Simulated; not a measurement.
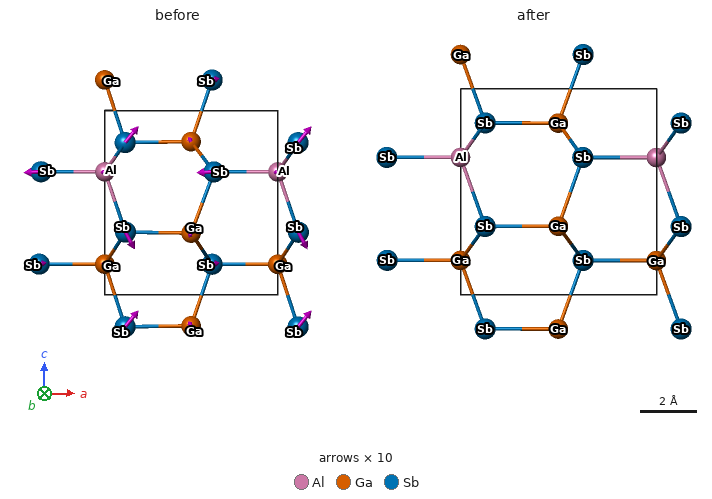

The structure of a crystal of AlGa3Sb4 (a generated structure, set up in Pm) (coarse preliminary run) before (left) and after (right) a relaxation, at one scale. The purple arrows give the displacements (the part carried along by the change of the cell is left out), magnified 10 times.

The picture is a ball-and-stick view of the cell of the calculation, seen along the b axis.

Case: N → Sb on all its sites, cell and atoms relaxed.

The calculation used DFT PBEsol, scalar-relativistic, plane waves, PAW.

The input:
```yaml
crystal:
  lattice:
    - [6.2656084623, 0.0, 0.0001480451]
    - [0.0, 3.8563207344, 0.0]
    - [-0.004368919, 0.0, 6.6751759832]
  atoms:
    - { symbol: Al, position: [0.0006034226, 0.5, 0.6673576239] }
    - { symbol: Ga, position: [0.4991167027, 0.5, 0.3349195801] }
    - { symbol: Ga, position: [0.4990273848, 0.0, 0.8315570001] }
    - { symbol: Ga, position: [0.9998617814, 0.0, 0.1661805288] }
    - { symbol: Sb, position: [0.1196687535, 0.5, 0.3400974155] }
    - { symbol: Sb, position: [0.1176459792, 0.0, 0.826376059] }
    - { symbol: Sb, position: [0.6204436392, 0.0, 0.1662162872] }
    - { symbol: Sb, position: [0.6312323467, 0.5, 0.6672965054] }
basis:
  ecutwfc: 420
kpoints:
  mp_grid: { grid: [4, 6, 4] }
hamiltonian:
  xc: pbesol
scf:
  occupations: { method: gaussian, width: 0.1 }
output:
  forces: true
  stress: true
  eigenvalues: true
relax:
  adjacent_minimum: "off"
  f_tol: 0.05
  max_steps: 60
  cell: { stress_tol: 0.5 }
```

Launched with:
```bash
dft run input.yaml --threads 2 --pin off --max-ram 5120MiB --backend cpu --events-out ev --progress --plain --runs-dir out
```

Question: Summarise the run.

Answer: After 6 accepted moves (8 points after the start) the energy has fallen by 6.440 eV per cell of the calculation. Largest force component: 1.2 eV/Å at the start, 0.0046 eV/Å at the end. The pressure goes from 41.03 to 0.15 GPa. The SCF was repeated twice at an unchanged geometry on a basis and grid sized afresh for the cell, which shifted the energy by 99.5 meV per cell of the calculation at most. The largest move relative to the cell is that of Sb6, 0.077 Å along [1 0 1]. By element the largest moves are Sb 0.077 Å, Ga 0.020 Å, Al 0.017 Å. Cell: a 6.266 → 7.098 Å (+13.3 %), b 3.856 → 4.318 Å (+12.0 %), c 6.675 → 7.461 Å (+11.8 %). Volume +41.8 %. Among the contacts that change: Al1–Sb8 2.314 → 2.670 Å, Al1–Sb5 2.309 → 2.656 Å, Al1–Sb6 2.320 → 2.650 Å, Ga2–Sb7 2.359 → 2.645 Å. Among the angles between lasting bonds that change: Sb6–Al1–Sb6 112.4° → 109.1°, Al1–Sb6–Al1 112.4° → 109.1°, Ga3–Sb6–Ga4 107.2° → 110.0°. The space group stays Pm (No. 6). Cost: 3.2 min on 2 threads of Arm Neoverse V2 (shared host), peak memory 0.74 GiB.
